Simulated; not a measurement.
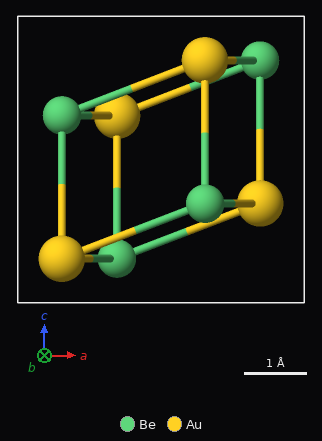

Lattice vibrations of crystalline BeAu, space group P2₁3 (No. 198), at the zone centre. A ball-and-stick model of the cell of the calculation, seen along the b axis.

These are results of an electronic-structure code, DFT PBEsol, scalar-relativistic, plane waves, PAW, not measurements.

The input:
```yaml
crystal:
  lattice:
    - [4.659813835, 0.0, 0.0]
    - [0.0, 4.659813835, 0.0]
    - [0.0, 0.0, 4.659813835]
  atoms:
    - { symbol: Be, position: [0.8458534078, 0.8458534078, 0.8458534078] }
    - { symbol: Be, position: [0.6541465922, 0.1541465922, 0.3458534078] }
    - { symbol: Be, position: [0.3458534078, 0.6541465922, 0.1541465922] }
    - { symbol: Be, position: [0.1541465922, 0.3458534078, 0.6541465922] }
    - { symbol: Au, position: [0.1532820173, 0.1532820173, 0.1532820173] }
    - { symbol: Au, position: [0.3467179827, 0.8467179827, 0.6532820173] }
    - { symbol: Au, position: [0.6532820173, 0.3467179827, 0.8467179827] }
    - { symbol: Au, position: [0.8467179827, 0.6532820173, 0.3467179827] }
basis:
  ecutwfc: 420
kpoints:
  mp_grid: { grid: [8, 8, 8] }
hamiltonian:
  xc: pbesol
scf:
  occupations: { method: fermi_dirac, width: 0.15 }
output:
  eigenvalues: true
phonons:
  method: dfpt
  eigenvectors: true
```

Launched with:
```bash
dft run input.yaml --threads 2 --pin off --max-ram 7168MiB --backend cpu --events-out ev --progress --plain --runs-dir out
```

The frequencies depend somewhat on the k-mesh and the smearing.

Q: Give the spectrum at this point.

A: The calculation's cell holds 8 atoms, so there are 21 optical modes, in 9 levels. The optical modes span 2A + 2E + 5T. No level is unstable.

```json
{"level": "1", "symmetry": "A", "frequency (cm⁻¹)": "71", "activity": "Raman-active"}
{"level": "2", "symmetry": "E", "frequency (cm⁻¹)": "102", "activity": "Raman-active"}
{"level": "3", "symmetry": "T", "frequency (cm⁻¹)": "103", "activity": "infrared- and Raman-active"}
{"level": "4", "symmetry": "T", "frequency (cm⁻¹)": "127", "activity": "infrared- and Raman-active"}
{"level": "5", "symmetry": "T", "frequency (cm⁻¹)": "287", "activity": "infrared- and Raman-active"}
{"level": "6", "symmetry": "E", "frequency (cm⁻¹)": "297", "activity": "Raman-active"}
{"level": "7", "symmetry": "T", "frequency (cm⁻¹)": "300", "activity": "infrared- and Raman-active"}
{"level": "8", "symmetry": "T", "frequency (cm⁻¹)": "411", "activity": "infrared- and Raman-active"}
{"level": "9", "symmetry": "A", "frequency (cm⁻¹)": "415", "activity": "Raman-active"}
```

The crystal is a metal, so free carriers screen the infrared response.

The modes drawn as arrows (one member of each degenerate set), 6 of the levels:

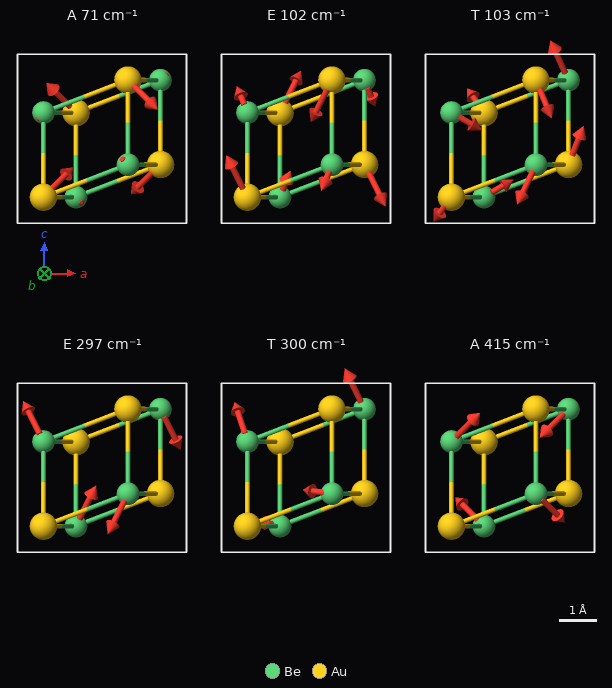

Time and hardware: the PBEsol phonon run behind this took 4.8 min (wall time) on 2 threads of Arm Neoverse V1, with a peak memory of 3.6 GiB. The host was shared with other jobs. The program was a development build.
